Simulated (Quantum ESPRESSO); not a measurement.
## ZrO₂: projected density-of-states run (part 2 of 2)

Continued. System: ZrO₂ (P1, 12 atoms in the cell). Method: Kohn-Sham DFT of a periodic cell, Q2D, GBRV 1.5 PBE, no spin polarisation (Quantum ESPRESSO 7.5); cutoff 612.26 eV, 3×3×3 k-mesh, fermi-dirac of 0.05 eV. The structure derives from an entry of the Crystallography Open Database.

Geometry of the input (Å; fractional positions):
```
5.1487  0.0000  0.0000
0.0000  5.2023  0.0000
-0.8478  0.0000  5.2552
Zr 0.2763  0.4625  0.7124
Zr 0.7257  0.9603  0.7906
Zr 0.7257  0.5363  0.2885
Zr 0.2721  0.0427  0.2069
O  0.0702  0.1674  0.8459
O  0.9320  0.6672  0.6540
O  0.9308  0.8303  0.1559
O  0.0657  0.3274  0.3441
O  0.4497  0.7506  0.9801
O  0.5484  0.2441  0.5165
O  0.5517  0.2531  0.0231
O  0.4499  0.7542  0.4765
```

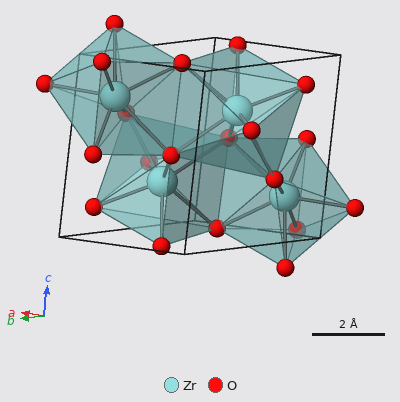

*The input geometry (polyhedral view of the cell of the calculation, seen at an oblique angle; polyhedra are completed across the faces of the cell). An atom can appear more than once, as a periodic image.*

Output, continued
```
   -36.8053 -36.7567 -36.6656 -36.6165 -15.4404 -15.3785 -15.3149 -15.1353
   -15.1205 -15.0048 -14.9591 -14.9184 -14.8494 -14.8223 -14.7516 -14.6691
    -6.6343  -5.9778  -5.7919  -5.6841  -5.4626  -5.3400  -5.1842  -5.0805
     5.5576   5.7064   5.9091   6.2044   6.4092   6.4881   6.8326   6.9699
     7.0813   7.6481   8.0140   8.0790   8.2460   8.6204   8.8789   8.9502
     8.9980   9.0988   9.4407   9.5484   9.5971   9.7788  10.0918  10.1759
    14.8614  15.0134  15.0466  15.2342  15.3618  15.6673  15.9448  16.1543
    16.2904  16.7167  17.0076  17.2846  17.5270  17.6506

          k = 0.0000 0.3299 0.3266 (  4837 PWs)   bands (ev):

   -36.8023 -36.7546 -36.6691 -36.6182 -15.3635 -15.3213 -15.2599 -15.2358
   -15.1713 -15.0766 -14.9591 -14.8727 -14.8247 -14.8086 -14.7710 -14.7221
    -6.3749  -5.9606  -5.9166  -5.8513  -5.3889  -5.3165  -5.2277  -5.1152
     5.9483   6.0473   6.1255   6.3070   6.4809   6.7085   6.7802   7.0939
     7.2089   7.5519   7.7138   7.9666   8.1850   8.3910   8.5547   8.6817
     8.7362   9.0393   9.3063   9.4413   9.6548   9.7749   9.8645  10.0112
    14.6558  14.7722  15.0050  15.0638  15.5025  15.6887  16.1358  16.2572
    16.4470  16.5554  17.0382  17.1122  17.6427  17.7267

          k = 0.3333 0.0000 0.0538 (  4836 PWs)   bands (ev):

   -36.8048 -36.7542 -36.6678 -36.6173 -15.4326 -15.3779 -15.3518 -15.1833
   -15.0483 -15.0018 -14.9447 -14.9159 -14.8308 -14.7932 -14.7663 -14.7196
    -6.6745  -5.9458  -5.8486  -5.8056  -5.3758  -5.1997  -5.1432  -5.1120
     5.3726   5.7363   5.9845   6.0170   6.1464   6.3122   6.9624   6.9887
     7.4850   7.6268   7.9475   8.1267   8.2746   8.4657   8.7615   9.0271
     9.1142   9.2276   9.2794   9.6796   9.8281   9.8862   9.9908  10.3917
    14.1938  14.7733  14.9706  15.0968  15.6337  15.7373  15.7567  16.0931
    16.7522  16.7905  16.9704  17.0286  17.5567  17.8690

          k = 0.3333 0.0000 0.3804 (  4851 PWs)   bands (ev):

   -36.8019 -36.7527 -36.6713 -36.6181 -15.3372 -15.3024 -15.2587 -15.2465
   -15.1610 -15.0785 -15.0246 -14.8832 -14.8144 -14.7948 -14.7564 -14.7429
    -6.2756  -5.9196  -5.8356  -5.7094  -5.5208  -5.3922  -5.2712  -5.2014
     5.7277   6.0335   6.1443   6.2957   6.3282   6.5064   7.0597   7.0866
     7.2834   7.3508   7.6007   7.9779   8.0662   8.6475   8.6938   8.7950
     9.0319   9.1027   9.2146   9.3153   9.5347   9.7750  10.0488  10.2558
    14.0842  14.4218  15.0968  15.3014  15.3889  15.8210  15.9932  16.1924
    16.6539  16.7437  17.0861  17.2533  17.7082  18.0760

          k = 0.3333 0.0000-0.2728 (  4844 PWs)   bands (ev):

   -36.8038 -36.7528 -36.6695 -36.6180 -15.4324 -15.3906 -15.2959 -15.2521
   -15.0842 -15.0228 -14.9860 -14.9021 -14.8225 -14.7760 -14.7462 -14.6614
    -6.4933  -5.9776  -5.8707  -5.7629  -5.3299  -5.2951  -5.2183  -5.1860
     5.7453   5.9436   6.0113   6.1436   6.2629   6.6313   6.6994   6.8797
     7.2930   7.8956   7.9570   8.0582   8.1053   8.4687   8.5559   8.9273
     9.1245   9.2103   9.3287   9.4293   9.5226   9.8051   9.8486  10.1664
    14.3255  14.4289  15.0484  15.2912  15.5653  15.6382  15.8368  15.9341
    16.3646  16.8343  17.2609  17.4193  17.7799  17.9358

          k = 0.3333 0.3299 0.0538 (  4843 PWs)   bands (ev):

   -36.8017 -36.7557 -36.6676 -36.6190 -15.4280 -15.3545 -15.2724 -15.2327
   -15.1546 -15.0306 -14.9402 -14.8957 -14.8155 -14.7791 -14.7669 -14.7134
    -6.4365  -6.0089  -5.7977  -5.7304  -5.5028  -5.3599  -5.1606  -5.1388
     5.6078   5.9992   6.1907   6.3115   6.3687   6.6333   6.8582   6.9831
     7.3554   7.5708   7.7421   8.1161   8.2325   8.4111   8.6132   8.7601
     8.9559   9.1139   9.3071   9.4958   9.5696   9.7686   9.8656   9.9728
    14.5389  14.6639  15.0499  15.2631  15.6268  15.7431  15.9374  16.0503
    16.2150  16.4146  17.2736  17.4747  17.6955  17.7742

          k = 0.3333 0.3299 0.3804 (  4831 PWs)   bands (ev):

   -36.8000 -36.7542 -36.6697 -36.6201 -15.4324 -15.3882 -15.3467 -15.3037
   -15.0615 -15.0024 -14.9114 -14.8583 -14.8068 -14.7815 -14.7509 -14.7311
    -6.2242  -6.1331  -6.1076  -5.8757  -5.3010  -5.2618  -5.1776  -5.0558
     5.8931   6.2181   6.2882   6.4171   6.5599   6.6362   6.7447   7.0432
     7.3623   7.5686   7.8534   7.9495   8.2543   8.3797   8.5138   8.6801
     8.8610   8.9610   9.1551   9.2358   9.2961   9.7489   9.7599   9.9738
    14.3046  14.6370  14.9605  15.1900  15.4198  15.6198  15.8872  16.1752
    16.2542  16.6681  16.8702  17.2861  17.7738  17.8910

          k = 0.3333 0.3299-0.2728 (  4839 PWs)   bands (ev):

   -36.8013 -36.7549 -36.6684 -36.6193 -15.5033 -15.4416 -15.3841 -15.2872
   -15.0612 -14.9500 -14.8734 -14.8593 -14.8156 -14.7537 -14.7454 -14.6717
    -6.5007  -6.1925  -5.9963  -5.8395  -5.3723  -5.2510  -5.0183  -4.9735
     5.8608   6.0842   6.2171   6.3481   6.5219   6.6494   6.8072   7.0599
     7.1466   7.5543   7.7722   8.1670   8.2045   8.3985   8.6371   8.7865
     8.9448   9.0965   9.2314   9.3053   9.4561   9.6088   9.7937   9.8924
    14.4169  14.6006  15.0114  15.2383  15.3628  15.5115  15.8548  15.9834
    16.3726  16.5700  16.7928  17.1371  17.5920  17.7839

          k = 0.0000 0.3299-0.3266 (  4837 PWs)   bands (ev):

   -36.8022 -36.7548 -36.6687 -36.6184 -15.3756 -15.3206 -15.2609 -15.2220
   -15.1671 -15.0815 -14.9457 -14.8783 -14.8484 -14.8010 -14.7659 -14.7194
    -6.4029  -6.0093  -5.8647  -5.7971  -5.4096  -5.3154  -5.2280  -5.1240
     5.9449   6.0243   6.1487   6.2761   6.4707   6.6935   6.8270   7.1242
     7.2509   7.4945   7.7002   7.9276   8.2365   8.3664   8.5935   8.6795
     8.7715   8.9970   9.2759   9.4580   9.6548   9.8090   9.8702   9.9827
    14.6405  14.7731  15.0095  15.0508  15.4993  15.7012  16.1062  16.2772
    16.4505  16.5733  17.0086  17.0993  17.5952  17.8034

          k =-0.3333 0.3299-0.0538 (  4843 PWs)   bands (ev):

   -36.8017 -36.7559 -36.6673 -36.6192 -15.4240 -15.3556 -15.2953 -15.2334
   -15.1368 -15.0237 -14.9337 -14.8987 -14.8234 -14.7911 -14.7552 -14.7122
    -6.4408  -5.9917  -5.8167  -5.7281  -5.5086  -5.3630  -5.1690  -5.1193
     5.6610   5.9834   6.1483   6.3353   6.4296   6.5866   6.8412   6.9825
     7.3398   7.5762   7.7926   8.0324   8.2227   8.4310   8.5975   8.8077
     8.9241   9.1510   9.2740   9.5013   9.5636   9.7640   9.8774   9.9698
    14.4814  14.7022  15.0400  15.2622  15.6257  15.7524  15.9550  16.0626
    16.2342  16.4185  17.2861  17.4865  17.7001  17.7614

          k =-0.3333 0.3299-0.3804 (  4831 PWs)   bands (ev):

   -36.8000 -36.7542 -36.6696 -36.6202 -15.4425 -15.3930 -15.3488 -15.2967
   -15.0550 -14.9858 -14.9123 -14.8480 -14.8163 -14.7858 -14.7646 -14.7252
    -6.2924  -6.1142  -6.0589  -5.8748  -5.3113  -5.2470  -5.1733  -5.0658
     5.9126   6.2143   6.2632   6.4117   6.5833   6.6681   6.7425   6.9965
     7.3745   7.6298   7.8612   7.9626   8.2516   8.2943   8.5265   8.6677
     8.7954   8.9659   9.1517   9.2336   9.3404   9.7458   9.7641   9.9944
    14.2285  14.6864  14.9594  15.1538  15.4499  15.6428  15.9133  16.1647
    16.2176  16.6727  16.8819  17.2570  17.7933  17.9760

          k =-0.3333 0.3299 0.2728 (  4839 PWs)   bands (ev):

   -36.8013 -36.7549 -36.6683 -36.6194 -15.4922 -15.4450 -15.4035 -15.2782
   -15.0540 -14.9544 -14.8831 -14.8655 -14.8072 -14.7476 -14.7324 -14.6830
    -6.4883  -6.1697  -5.9995  -5.8892  -5.3450  -5.2823  -5.0288  -4.9434
     5.8913   6.0847   6.2287   6.3267   6.5392   6.6445   6.7667   7.0908
     7.1784   7.5856   7.7701   8.1259   8.1789   8.3969   8.6357   8.7644
     8.9528   9.0981   9.2179   9.2865   9.4695   9.5903   9.7954   9.8972
    14.4646  14.5402  15.0797  15.1783  15.3185  15.5756  15.8635  15.9985
    16.4290  16.5440  16.8186  17.1225  17.5557  17.8404

     the Fermi energy is    11.5900 ev

!    total energy              =    -654.50715968 Ry
     estimated scf accuracy    <          2.2E-09 Ry
     smearing contrib. (-TS)   =      -0.00000000 Ry
     internal energy E=F+TS    =    -654.50715968 Ry

     The total energy is F=E-TS. E is the sum of the following terms:
     one-electron contribution =    -131.08711145 Ry
     hartree contribution      =     121.31763479 Ry
     xc contribution           =    -127.49143627 Ry
     ewald contribution        =    -517.24624675 Ry

     convergence has been achieved in  12 iterations

     negative rho (up, down):  2.582E-01 0.000E+00

     Forces acting on atoms (cartesian axes, Ry/au):

     atom    1 type  1   force =     0.01384400   -0.00212305   -0.01340886
     atom    2 type  1   force =    -0.01372557   -0.00822994   -0.01070223
     atom    3 type  1   force =    -0.01722860    0.01725549    0.00617043
     atom    4 type  1   force =     0.01885828   -0.01382607    0.01794934
     atom    5 type  2   force =    -0.00309429    0.00445066   -0.00401015
     atom    6 type  2   force =     0.00035840   -0.00061966    0.00272426
     atom    7 type  2   force =     0.00234873    0.00131553   -0.00816127
     atom    8 type  2   force =    -0.00046900    0.01056307    0.01104387
     atom    9 type  2   force =     0.00103052   -0.02414576   -0.01246237
     atom   10 type  2   force =    -0.00182443   -0.00507129    0.01648149
     atom   11 type  2   force =     0.00040121    0.01626526   -0.01186501
     atom   12 type  2   force =    -0.00049925    0.00416577    0.00624050

     Total force =     0.064120     Total SCF correction =     0.000132

     Computing stress (Cartesian axis) and pressure

     negative rho (up, down):  2.582E-01 0.000E+00
          total   stress  (Ry/bohr**3)                   (kbar)     P=      -45.88
  -0.00027499   0.00001233  -0.00004555          -40.45        1.81       -6.70
   0.00001233  -0.00029698   0.00001339            1.81      -43.69        1.97
  -0.00004555   0.00001339  -0.00036374           -6.70        1.97      -53.51

=------------------------------------------------------------------------------=
   JOB DONE.
=------------------------------------------------------------------------------=
```

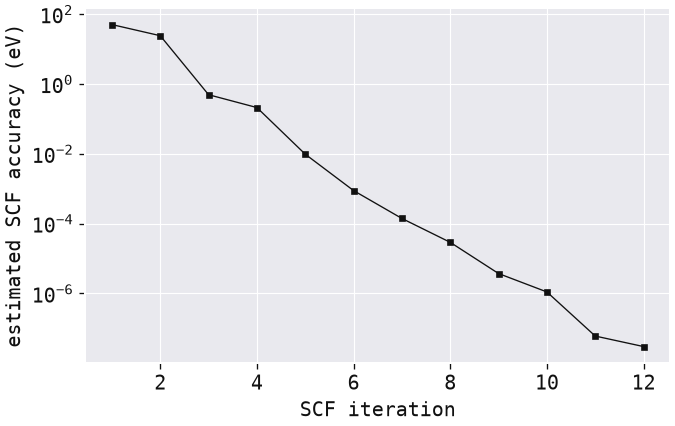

*Convergence of the self-consistent field: estimated SCF accuracy against the iteration.*

The field takes 12 iterations in all.

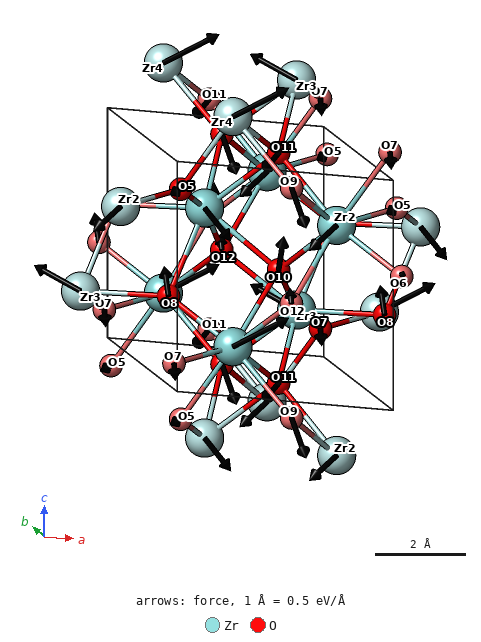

*Forces on the atoms as black arrows (ball-and-stick view of the cell of the calculation, seen slightly off an axis; neighbours outside the cell are drawn fainter; atoms are numbered from 1 in the order of the input).*

The largest act on Zr4 (0.76 eV/Å); O9 (0.70 eV/Å); Zr3 (0.65 eV/Å); O11 (0.52 eV/Å), among others. The geometry is not a stationary point of this energy.

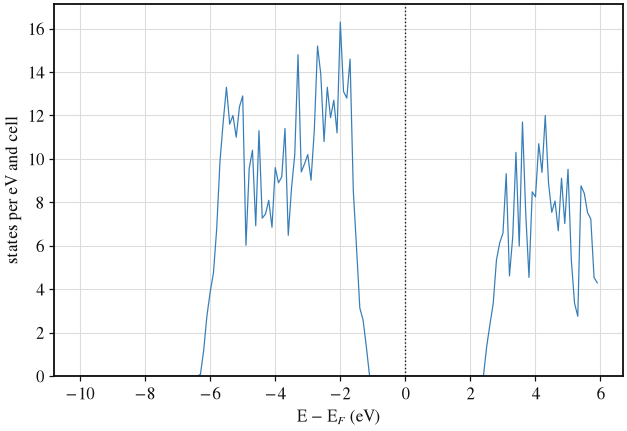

*Density of states from the levels on the mesh of the run, whose fine structure reflects that mesh, with energies from the Fermi level of the run.*

At the top of the window the curve may fall because the computed bands end.

Summary

| quantity | value |
| --- | --- |
| outcome | converged |
| space group (tolerance 0.01 Å) | P1 (1) |
| electrons treated | 96 |
| free energy | −8905.0236 eV |
| Fermi energy | 11.590 eV |
| gap on the k-point mesh | 3.64 eV |
| pressure | −4.59 GPa |
| largest force (length of the vector) | 0.758 eV/Å |
| hardware | 1 thread of Intel Xeon @ 2.80GHz (Skylake/Cascade Lake), 24 GiB of memory available, shared host |
| wall time | 5.6 min |
| peak memory | 0.49 GiB |

Further notes kept with the run: potentials made for another functional. Notes on the run: negative rho. Points of doubt noted for this run: potentials made for another functional.
